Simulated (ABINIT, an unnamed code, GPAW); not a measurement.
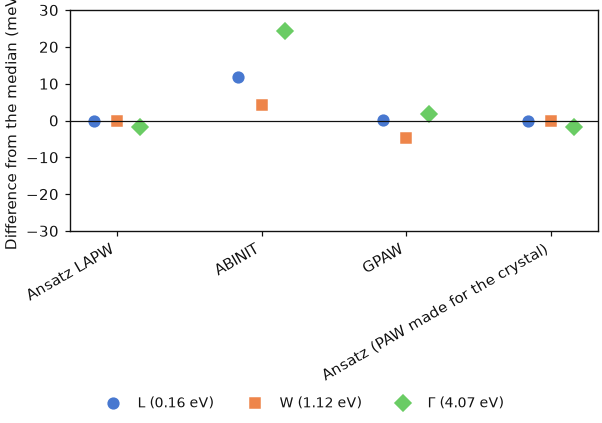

Lowest conduction level at each named k point, counted from the valence-band top at L, for rocksalt GeSe, space group Fm-3m, 2 atoms in the primitive cell; cubic a = 5.617 Å. Four runs by three programs used LDA (no moments, no spin-orbit coupling) on the same cell and 8×8×8 k mesh. The plot shows each result less the median of the plane-wave and all-electron runs, which the legend gives.

Q: How well do the programs agree?

A: The plane-wave and all-electron programs (unnamed code (PAW made for the crystal), GPAW, unnamed-code LAPW and ABINIT) agree within 27 meV at these points; their potentials differ as well, also in the shells treated as valence.

```csv
program,kind,valence electrons,L (eV),W (eV),Γ (eV)
unnamed-code LAPW,all-electron,–,0.161,1.121,4.067
ABINIT,plane waves,20,0.173,1.125,4.093
GPAW,plane waves,10,0.161,1.116,4.070
unnamed code (PAW made for the crystal),all-electron,–,0.161,1.121,4.067
```

Settings. all-electron LAPW, Fermi-Dirac smearing of 0.05 eV (unnamed code). JTH PAW LDA v2.0, 599 eV cutoff, Fermi-Dirac smearing of 0.05 eV (ABINIT). the program's PAW data sets (release 1.2.1) made for this functional, 600 eV cutoff, Fermi-Dirac smearing of 0.05 eV (GPAW 26.7.0). PAW data sets made for the crystal, Fermi-Dirac smearing of 0.05 eV (unnamed code).

Spin-orbit coupling is left out, which matters for Se and Ge. LDA, GGA and most meta-GGA functionals understate gaps. The usual form of GeSe is layered orthorhombic.

Wall times with 2 atoms in the input: LDA single point in the unnamed code, 6.6 s; LDA band structure in the unnamed code, 17 s. They ran on one thread of various Arm Neoverse and Intel Xeon processors. The times give a sense of scale. The hosts were shared with other jobs. The unnamed code was a development build.
